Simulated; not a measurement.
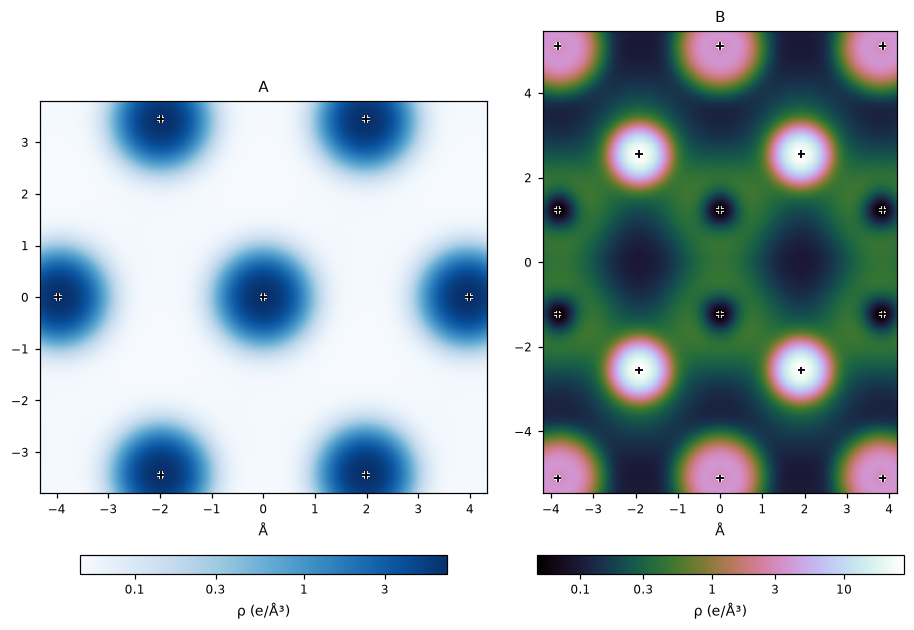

The valence pseudo-density of 2 systems, each on a plane through atoms (crosses mark nuclei in the plane).

These are results of DFT PBEsol, scalar-relativistic, plane waves, PAW, not measurements.

System 1: Ca, the (001) plane of the conventional cell. Space group P-1; changed on purpose from its base cell (atom 1 (Ca) moved by (-0.100, -0.200) A along x and z).

```
CELL_PARAMETERS angstrom
3.98000 0.00000 0.00000
-1.99000 3.44678 0.00000
0.00000 0.00000 6.52000
ATOMIC_POSITIONS crystal
Ca 0.82077 0.66667 0.73466
Ca 0.17923 0.33333 0.26534
```

System 2: YMn$_{2}$Si$_{2}$, the (010) plane of the conventional cell. Space group I4/mmm; spin-polarised.

```xyz
10
Lattice="3.8439 0.0000 0.0000 0.0000 3.8439 0.0000 0.0000 0.0000 10.2312" Properties=species:S:1:pos:R:3 pbc="T T T"
Y     0.0000    0.0000    0.0000
Y     1.9220    1.9220    5.1156
Mn    0.0000    1.9220    2.5578
Mn    1.9220    0.0000    7.6734
Mn    1.9220    0.0000    2.5578
Mn    0.0000    1.9220    7.6734
Si    0.0000    0.0000    3.8813
Si    1.9220    1.9220    8.9969
Si    0.0000    0.0000    6.3499
Si    1.9220    1.9220    1.2343
```

> Match each panel to its system.

Panel A is system 1, Ca: the plane holds Ca. Panel B is system 2, YMn$_{2}$Si$_{2}$: the plane holds Y, Mn and Si. Mn–Si (2.33 Å): ρ is about 0.46 e/Å³ halfway.

Run times: of two timed runs behind this (inputs of 2 to 5 atoms), the shorter needed 40 s of wall time and the longer 4.1 min, on one thread of Arm Neoverse V1 or Arm Neoverse V2. For example: PBEsol single point, 40 s. Launch command: `dft run input.yaml --threads 1 --pin off --max-ram 2560MiB --backend cpu --events-out ev --progress --plain --runs-dir out`. The hosts were shared with other jobs. The program was a development build.
